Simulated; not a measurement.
**Rh: density, localisation and related maps**

Input file:

```
crystal:
  lattice:
    - [2.7309790422, 0.0, 0.0]
    - [-1.3654895211, 2.3650972278, 0.0]
    - [0.0, 0.0, 4.428489]
  atoms:
    - { symbol: Rh, position: [0.6666666667, 0.3333333333, 0.75], spin: 1.2 }
    - { symbol: Rh, position: [0.3333333333, 0.6666666667, 0.25], spin: 1.2 }
magnetization:
  spin_polarized: true
  initial_magnetization: 2.4
  spin_locking: { lock_magnetization: hard }
kpoints:
  mp_grid: { grid: [16, 16, 9] }
scf:
  occupations: { method: fermi_dirac, width: 0.05 }
  lower_state_search: "off"
hamiltonian:
  xc: lda
  pseudopotentials: { kind: paw }
output:
  forces: true
  stress: true
  eigenvalues: true
  write_density: true
  write_potential: true
  elf: true
  volumetric_format: npy
```

Command:

```sh
dft run input.yaml --threads 1 --pin off --max-ram 3072MiB --backend cpu --events-out ev --progress --plain --runs-dir out
```

Below, planes, directions and counts refer to the conventional cell (a = 2.73 Å, b = 2.73 Å, c = 4.43 Å, α = 90.00°, β = 90.00°, γ = 120.00°).

Space group P6₃/mmc; a cell that goes back to a database of computed crystals (as listed there, or changed since), not necessarily the ambient phase; computed pressure about −11 GPa in this cell; spin-polarised.

These are results of DFT, LDA, PAW with the program's default frozen-core files, scalar-relativistic, not measurements.

Core electrons are frozen (PAW), and the valence fields are smoothed inside the atomic spheres.

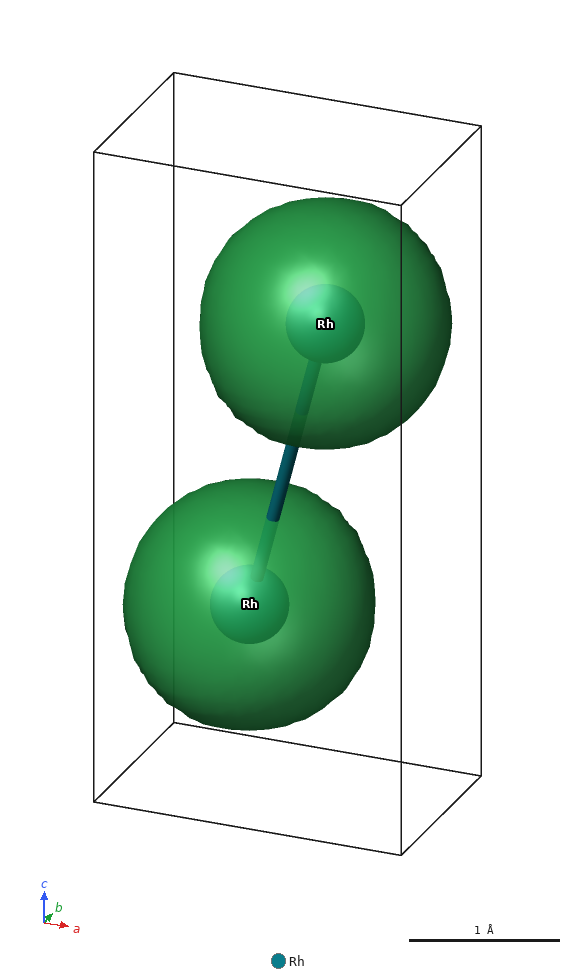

Figure 1. Isosurface of the spin density (up minus down) at +0.15 e/Å³ (green), seen slightly off an axis. Sticks mark near contacts.

Where is the spin, and how is it ordered?

The largest spin moments sit on Rh: +1.2 μB (×2) in one cell of 2 atoms: parallel main moments (a ferromagnetic arrangement) in this solution. The cell of the calculation (2 atoms) carries 2.4 μB of net spin moment.

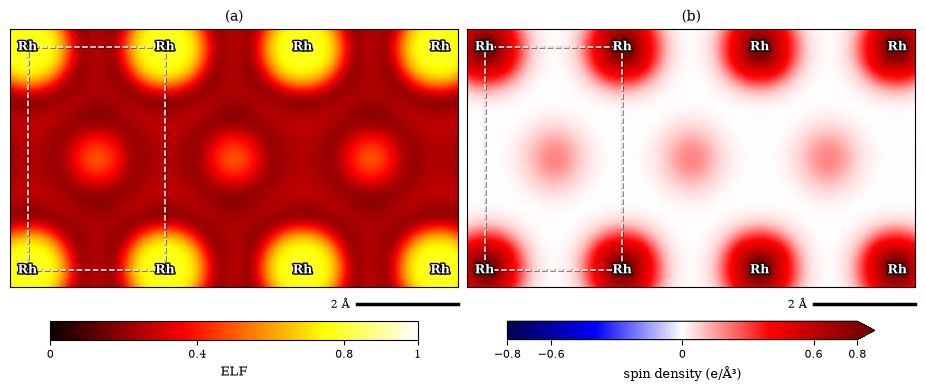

Figure 2. (a) electron localisation function; (b) magnetisation density (up minus down) on the (010) plane of the conventional cell.

What do the fields say about this system?

- The plane passes through Rh nuclei.
- Atoms just off the plane (Rh, 0.8 Å away) can leave unmarked features too.
- Rh–Rh (2.73 Å): the ELF is about 0.25 at the midpoint (no shared electron pair shows on this line).
- The features right at Rh lie inside the PAW spheres, where the map follows smoothed inner orbitals and isn't to be read closely.

Metal or insulator at this level of theory?

It is metallic or semimetallic at this level of theory: no gap opens.

The run behind this (2 atoms in its input) took 14 s on one thread of Arm Neoverse V1, with a peak memory of 0.39 GiB. The host was shared, so the time is rough. The program was a development build.
